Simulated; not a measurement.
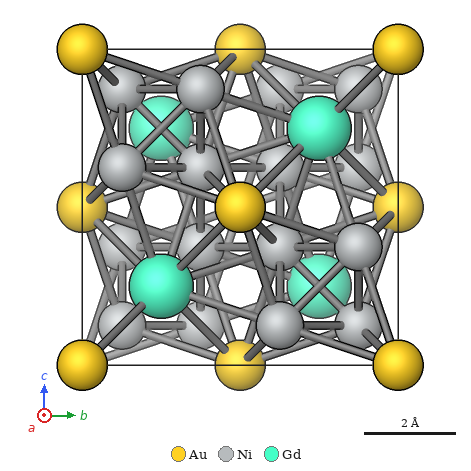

This ball-and-stick model is shown along the a axis. The edges of the conventional unit cell are marked.

The box has a = 7.011 Å, b = 7.011 Å, c = 7.011 Å, α = 90.00°, β = 90.00°, γ = 90.00°.

Bond cut-offs: Au–Gd up to 3.33 Å, Au–Ni up to 3.17 Å, Gd–Ni up to 3.26 Å, Ni–Ni up to 2.76 Å (cut-off distances).

The composition is GdNi$_{4}$Au.

To which lattice type does it belong?

Answer. Face-centred cubic.

Is the bonded network molecular, chain-like, layered or three-dimensional?

Answer. The bonds build a three-dimensional framework.

The structure comes from a structure based on an entry of the Materials Project, with elements exchanged, so it need not be a known form of the compound. The structure drawn was relaxed with the program, DFT PBE, scalar-relativistic, plane waves, PAW.

Time and hardware: the PBE cell relaxation behind this (6 atoms in its input) took 59 s (wall time) on 8 threads of Arm Neoverse V1, with a peak memory of 0.8 GiB. The host was shared with other jobs. The program was a development build.
